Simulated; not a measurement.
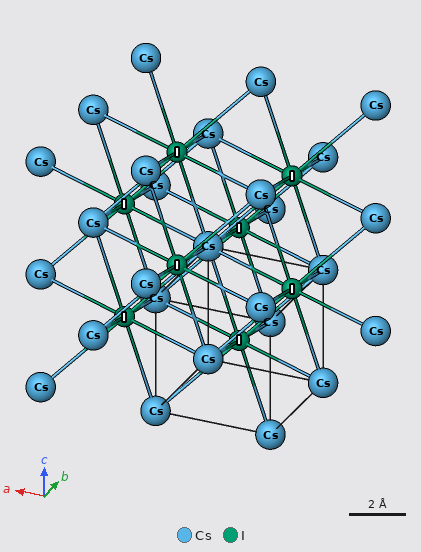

This is a symmetric starting cell of CsI. A ball-and-stick model of the cell of the calculation, repeated 2 × 2 × 2 with one cell outlined, seen from a free direction.

The calculation used DFT PBEsol, scalar-relativistic, plane waves, PAW. Set-up: plane-wave cutoff 420 eV; k-point mesh 6 × 6 × 6; occupations gaussian; smearing width 0.02 eV; no spin polarisation.

The variant: The cell is strained by +4.3 % along [0 1 1], +0.3 % along [0 1 −1], +0.2 % along a (volume +4.9 %) and atoms are displaced by 0.03 Å relative to the cell: Cs1 0.03 Å along [0 1 1], I2 0.03 Å along [0 −1 −1]. No relaxation follows. The starting cell wasn't computed here and needn't be at equilibrium, so the pressure needn't be due to the change alone.

The input:
```yaml
crystal:
  lattice:
    - [4.576427071, 0.0, 0.0]
    - [0.0, 4.672738774, 0.091334]
    - [0.0, 0.091334, 4.672738774]
  atoms:
    - { symbol: Cs, position: [0.0, 0.0046451931, 0.0046451931] }
    - { symbol: I, position: [0.5, 0.4953548069, 0.4953548069] }
basis:
  ecutwfc: 420
kpoints:
  mp_grid: { grid: [6, 6, 6] }
hamiltonian:
  xc: pbesol
scf:
  occupations: { method: gaussian, width: 0.02 }
output:
  forces: true
  stress: true
  eigenvalues: true
```

Run as
```bash
dft run input.yaml --threads 1 --pin off --max-ram 1331MiB --backend cpu --events-out ev --progress --plain --runs-dir out
```

What does the calculation give for the changed structure?

Answer. Near-neighbour distances before and after: Cs–I 3.955 → 3.967 to 4.124 Å. The space group (tolerance 0.01 Å) goes from Pm-3m (No. 221) to Amm2 (No. 38). The pressure is −0.9 GPa (not all of it need come from the change, since the unchanged cell can be under pressure at this level too). The principal stresses (compression positive) are −0.6 GPa along a, −0.8 GPa along [0 1 −1], −1.1 GPa along [0 1 1]. The largest forces, 0.019 eV/Å, act on Cs1 and I2.

The changed structure in the same view:

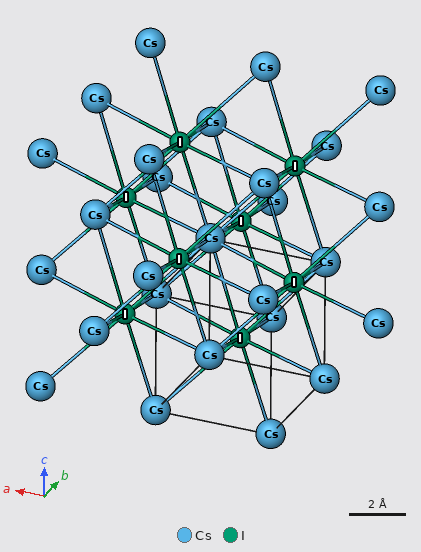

Timing: the PBEsol single point behind this (2 atoms in its input) needed 11 s on one thread (processor not recorded). The program was a development build.
